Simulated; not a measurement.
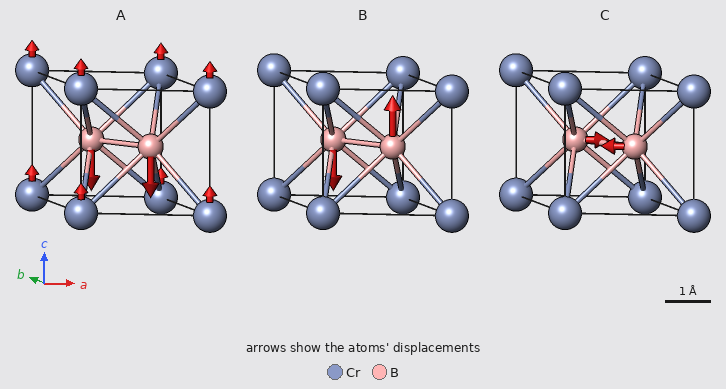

Modes of crystalline CrB2 at 0.98 times its rest volume, space group P6/mmm (No. 191), at the zone centre (one member of each degenerate set). The red arrows give the relative displacements of the atoms. Style: ball-and-stick. Shown: the cell of the calculation, slightly off an axis.

Method: DFT LDA, scalar-relativistic, plane waves, PAW.

The frequencies depend somewhat on the k-mesh and the smearing.

Which are infrared-active and which Raman-active?

Answer. A is A₂u, infrared-active by symmetry (472 cm⁻¹). B is B₁g, silent by symmetry (neither infrared- nor Raman-active) (567 cm⁻¹). C is E₂g, Raman-active by symmetry (970 cm⁻¹). The crystal has a centre of inversion, so no mode is both. In a metal the free carriers screen the infrared response.

Limits of the set-up: an element that often carries a moment was run without spin polarisation.

Timing: the LDA phonon run behind this took 68 s on one thread of Arm Neoverse V2, with a peak memory of 1 GiB. Launch command: `dft run input.yaml --threads 1 --pin off --max-ram 3072MiB --backend cpu --events-out ev --progress --plain --runs-dir out`. The host was shared, and the program was a development build.
